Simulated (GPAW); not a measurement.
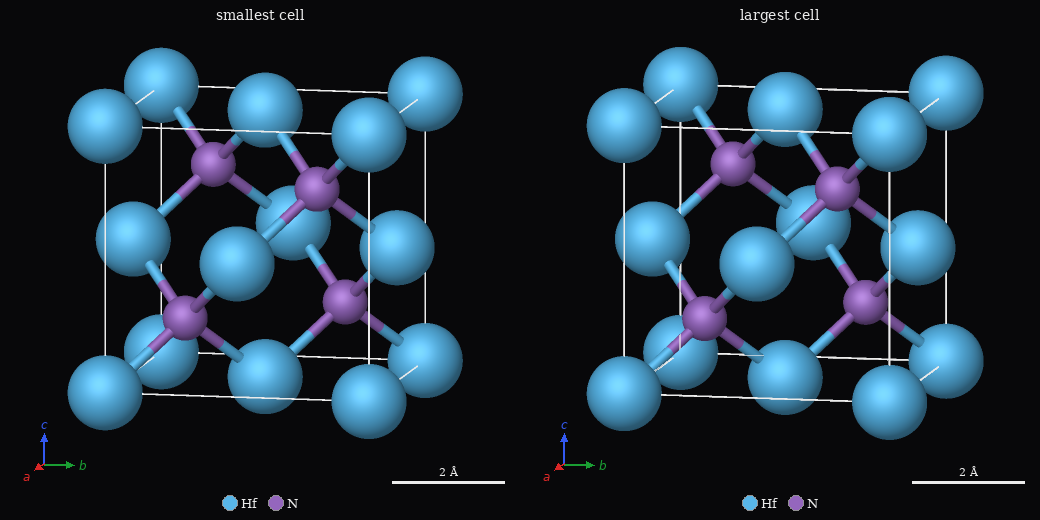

HfN, zinc blende type, space group F-43m (No. 216), relaxed (cell and atoms, zero pressure) with five choices of dispersion term on top of PBEsol; the smallest and the largest of the relaxed conventional cells are drawn to one scale (sticks follow a distance rule). The start was a structure listed in the Materials Project. It needn't be the stable form of this composition.

Alike in all runs: GPAW 26.7.0; functional PBEsol; potentials PAW data sets generated in the run's folder for this functional; cutoff 800 eV; k mesh 9 × 9 × 9 on the run's cell of 2 atoms; occupations fermi-dirac, width 0.05 eV; no spin polarisation; no spin-orbit coupling. All runs are metallic.

```tsv
level	volume (Å³/atom)	a (Å)
D3(BJ)	14.23	4.846
D4	?	?
D3	14.26	4.850
none	14.48	4.874
D3(BJ)-ATM	14.26	4.850
```

> Fill in the row of D4.

Volume 14.34 Å³/atom; a 4.859 Å. That is between D3(BJ)-ATM and none in volume.

> Order the levels by the relaxed volume, smallest first.

D3(BJ) (14.23 Å³/atom), D3 and D3(BJ)-ATM (14.26 Å³/atom), D4 (14.34 Å³/atom), none (14.48 Å³/atom). Rows within a few tenths of a per cent can't be told apart.

Caveat: the grids may change between steps; pairwise dispersion terms can overbind metals strongly; spin-orbit coupling is left out, which matters for Hf, if less for volumes and forces than for levels.

Run times: 5 timed runs behind this (inputs of 2 atoms) took 27 to 59 s of wall time each (median 29 s), on one thread of AMD EPYC 9R45 (Zen 5). Among them: PBEsol cell relaxation, 27 s; PBEsol+D3 cell relaxation, 29 s; PBEsol+D3(BJ) cell relaxation, 30 s; PBEsol+D4 cell relaxation, 59 s. Each time covers all that its run computed. The hosts were shared, so the times are rough.
